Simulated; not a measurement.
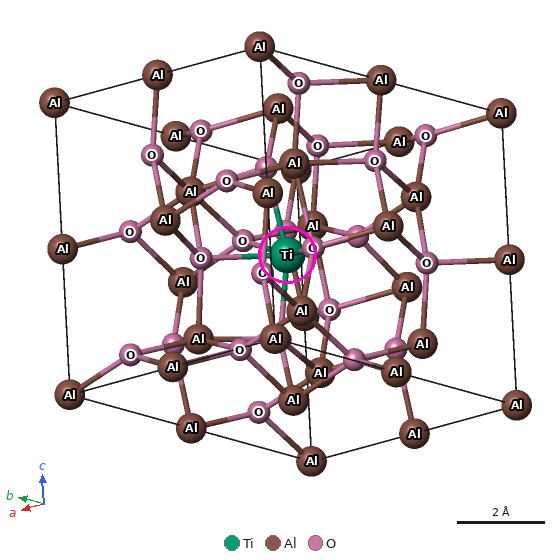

The figure gives a ball-and-stick picture of the atoms, viewed from a general direction. The wireframe shows the supercell. The host is Al2O3, in a cell of 40 sites, and the cell is neutral. A ring marks the defect's site.

Identify the point defect.

Answer. Titanium on an aluminium site (a substitutional impurity). It is bonded to six O in a distorted octahedral arrangement at about 2.0 to 2.1 Å. Some metal-metal contacts may not be counted.

The calculation: DFT PBE, scalar-relativistic, plane waves, PAW, with an energy cutoff of 420 eV, a 2×2×2 sampling of the Brillouin zone, Gaussian smearing of 0.02 eV, collinear spins.

Is the defect spin-polarised?

Answer. Yes, a net moment of 1.0 μB per cell in this solution.

The atoms were relaxed in the host's cell with DFT PBE, scalar-relativistic, plane waves, PAW.

The PBE relaxation behind this (40 atoms in its input) needed 38 s (wall time) on 8 threads of Arm Neoverse V1, with a peak memory of 1.2 GiB. The machine was shared, and the program was a development build.
